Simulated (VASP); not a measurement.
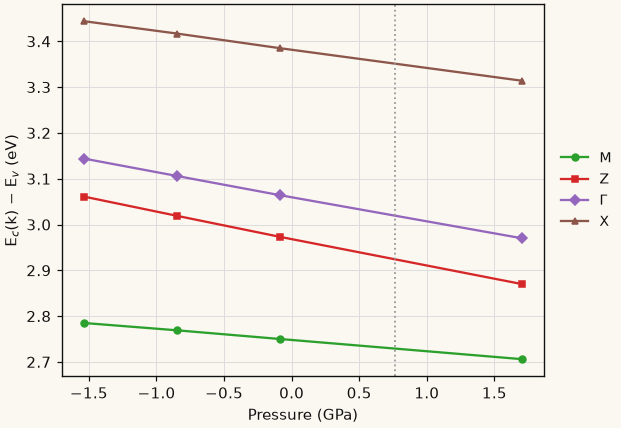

Lowest conduction level at each named k point, counted from the valence-band top at Z. One run is left out (dotted line).

System: CaHI, space group P4/nmm, 6 atoms in the cell. The cell is scaled at fixed shape and fractional positions. At 21.68 Å³/atom, a = 3.932 Å, c = 8.415 Å (tetragonal axes). Computed with VASP 6.6.1: LDA, VASP PAW LDA potentials, release 64 (I, Ca_sv, H), no spin polarisation, no spin-orbit coupling, 6×6×4 k mesh, 520 eV cutoff.

```csv
pressure,M (eV),Z (eV),Γ (eV),X (eV),volume (Å³/atom)
−1.5 GPa,2.79,3.06,3.14,3.44,22.55
−0.8 GPa,2.77,3.02,3.11,3.42,22.12
−0.1 GPa,2.75,2.97,3.06,3.39,21.68
1.7 GPa,2.71,2.87,2.97,3.31,20.81
```

**Fill in the row for 0.8 GPa.**

Fits through the other points give 2.73 eV at M, 2.92 eV at Z, 3.02 eV at Γ and 3.35 eV at X (straight lines). The run itself gives 2.73, 2.92, 3.02 and 3.35 eV, within 0.01 eV of the estimates.

**What are the pressure coefficients?**

Straight lines through the points have slopes of −24 at M, −59 at Z, −54 at Γ and −40 at X (meV per GPa).

**Which of these conduction levels is lowest, and does that change?**

The lowest is the one at M, over the whole range, so among these points the gap stays indirect.

Spin-orbit coupling is left out, which matters for I. LDA, GGA and most meta-GGA functionals understate gaps.

Time and hardware: 5 timed runs behind this (LDA equation of state; inputs of 6 atoms) took 34 to 36 s of wall time each (median 35 s), on 2 MPI ranks of Intel Xeon Platinum 8488C (Sapphire Rapids). Launch command: `mpirun -np 2 vasp_std > vasp.out`. The hosts were shared with other jobs.
